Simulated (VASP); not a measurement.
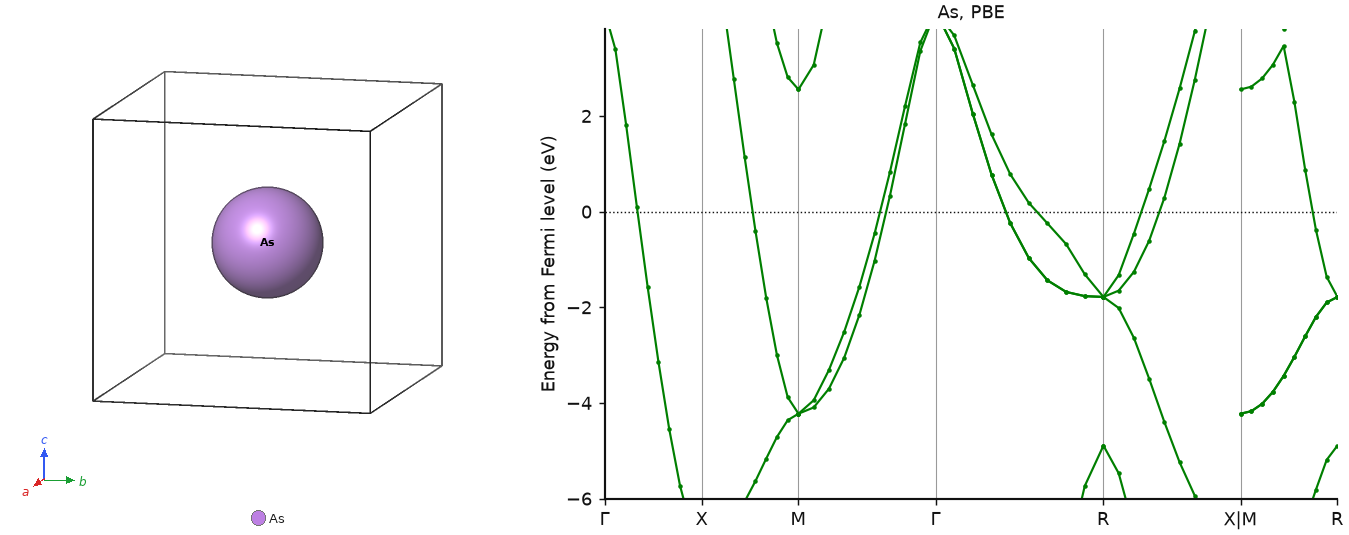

Band structure, beside the structure. Energies are counted from the Fermi level.

System: simple cubic As, space group Pm-3m, 1 atom in the cell.

Space group Pm-3m (No. 221). a = 2.704 Å, b = 2.704 Å, c = 2.704 Å, α = 90.00°, β = 90.00°, γ = 90.00°
| atom | site | symmetry | x | y | z |
| --- | --- | --- | --- | --- | --- |
| As | 1b | m-3m | 0.5000 | 0.5000 | 0.5000 |

Level of theory: PBE, VASP PAW PBE potentials, release 64 (As_GW), no spin polarisation, no spin-orbit coupling, 10×10×10 k mesh, 600 eV cutoff, Fermi-Dirac smearing of 0.05 eV; code VASP 6.6.1.

Is there a gap at the Fermi level?

A metal: 3 bands cross the Fermi level along this path.

On which lines of the path do bands cross the Fermi level?

Bands cross the Fermi level on every line of the path.

Which levels at M lie nearest to the Fermi level?

At M the nearest levels lie 4.22 eV below and 2.55 eV above the Fermi level.

Spin-orbit coupling is left out, which matters for As. This isn't the form of As at room conditions, which is rhombohedral. Bands are joined in order of energy, so crossings between the computed points show as kinks or gaps.

Timing: the PBE band structure behind this needed 14 s of wall time on one MPI rank of Intel Xeon Platinum 8375C (Ice Lake). Launch command: `mpirun -np 1 vasp_std > vasp.out`. The host was shared, so the time is rough.
